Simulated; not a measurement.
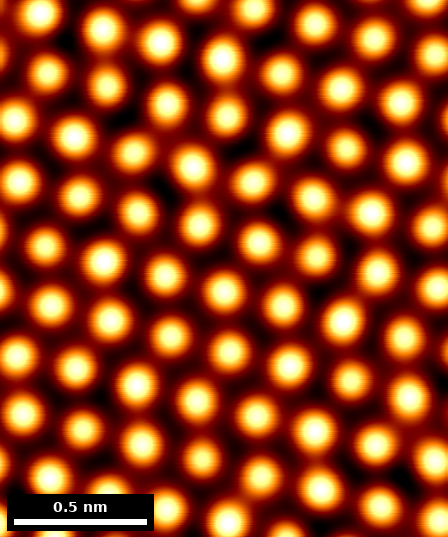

Dark-field STEM-like image of Ru (P6_3/mmc, No. 194). The image is simulated as a sum over atoms of Z^1.7, blurred by a 1.30 Å probe (no channelling). The probe carries 25 % of its weight in a tail 2.5 times as wide. A slight drift and the speckle of an amorphous layer were added. Model: the end point of a relaxation with DFT PBEsol, scalar-relativistic, plane waves, PAW.

```cif
data_structure
_symmetry_space_group_name_H-M 'P 1'
_symmetry_Int_Tables_number 1
_cell_length_a 2.6896
_cell_length_b 2.6896
_cell_length_c 4.2521
_cell_angle_alpha 90.000
_cell_angle_beta 90.000
_cell_angle_gamma 120.000
_cell_volume 26.64
loop_
_atom_site_label
_atom_site_type_symbol
_atom_site_fract_x
_atom_site_fract_y
_atom_site_fract_z
_atom_site_occupancy
Ru1 Ru 0.33333 0.66667 0.25000 1
Ru2 Ru 0.66667 0.33333 0.75000 1
```

Question: Along which zone axis is the crystal seen: [211], [100], [201] or [001]? (Directions equivalent by symmetry count as one.)

Answer: [100]. The projected cells are 2.07 × 2.07 Å, 99° for [211]; 2.33 × 4.25 Å, 90° for [100]; 1.67 × 2.47 Å, 110° for [201]; 2.69 × 2.69 Å, 120° for [001], and the image repeats as the [100] one does.

Cost: the PBEsol cell relaxation behind this (2 atoms in its input) took 26 s of wall time on one thread (processor not recorded). The program was a development build.
